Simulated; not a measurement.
System: interstitial (added Cu) in Te₂Mo.

The given structure:
```yaml
crystal:
  lattice:
    - [3.55670, 0.00000, 0.00000]
    - [-1.77830, 3.08020, 0.00000]
    - [0.00000, 0.00000, 15.33160]
  atoms:
    - { symbol: Te, position: [0.33333, 0.66667, 0.63210] }
    - { symbol: Te, position: [0.66667, 0.33333, 0.13210] }
    - { symbol: Te, position: [0.66667, 0.33333, 0.36790] }
    - { symbol: Te, position: [0.33333, 0.66667, 0.86790] }
    - { symbol: Mo, position: [0.33333, 0.66667, 0.25000] }
    - { symbol: Mo, position: [0.66667, 0.33333, 0.75000] }
```

Method: charge states of a point defect in a periodic supercell, each relaxed, energies over the elements' standard states with the Fermi level at the host's valence band top, point-charge and potential alignment terms added, no band filling term, levels over that top; plane waves with PAW datasets; energies extrapolated to zero smearing. Level: PBE, allowed.

host atoms in supercell 24; wave cutoff 420 eV; k mesh 2×2×2; occupations Gaussian; smearing width 0.01 eV; k shift (0, 0, 0) (mesh steps); start displacement 0.06 Å; defect kind interstitial; removed element none; added element Cu; defect place (0, 0, 0) (fraction of the host cell vector); host gap 0.966 eV; static dielectric xx yy zz (19.93, 19.93, 6.47).

Describe the result: the formation energy of each charge state against the Fermi level.

The stable charge changes at 0.88 eV (+1/0) above the valence band top. Of the charges run, the lowest is +1 at the valence band top, +1 at mid-gap and 0 at the conduction band bottom, 0.97 eV higher. With the Fermi level at mid-gap the formation energy is 1.0 eV against the elements' standard states.

| charge | formation energy with the Fermi level at the valence band top (eV) |
| --- | --- |
| +1 | 0.56 |
| 0 | 1.44 |

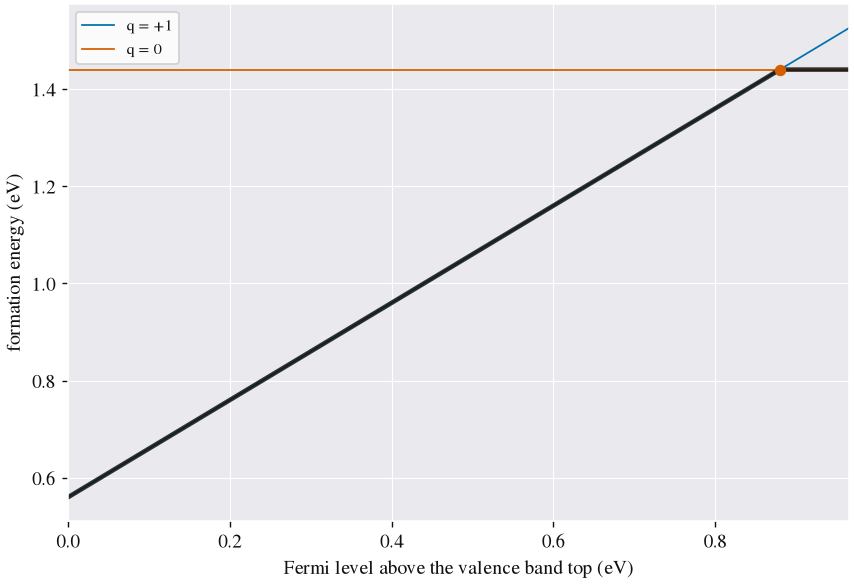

The thick line follows the lowest charge state; the axis spans the host's computed gap.

Caveats: bands overlap; charged cell in a neutralising background; coarse k mesh; narrow smearing for a metal; potential alignment in doubt; random start near the defect, other minima possible; small supercell; starting moments lost; weakly bound, no dispersion correction.

Wall times: PBE single point (24 atoms), 11 s on 4 threads of Intel Xeon Platinum 8259CL (Skylake/Cascade Lake); PBE relaxation (2 runs, 25 atoms), 2.3 to 3.1 min each on 4 threads of Intel Xeon 6975P-C (Granite Rapids). Launch command: `dft run input.yaml --threads 4 --pin off --max-ram 10240MiB --backend cpu --events-out ev --progress --plain --runs-dir out`. This isn't a like-for-like benchmark. The machines were shared, so the times are rough. The program was a development build.
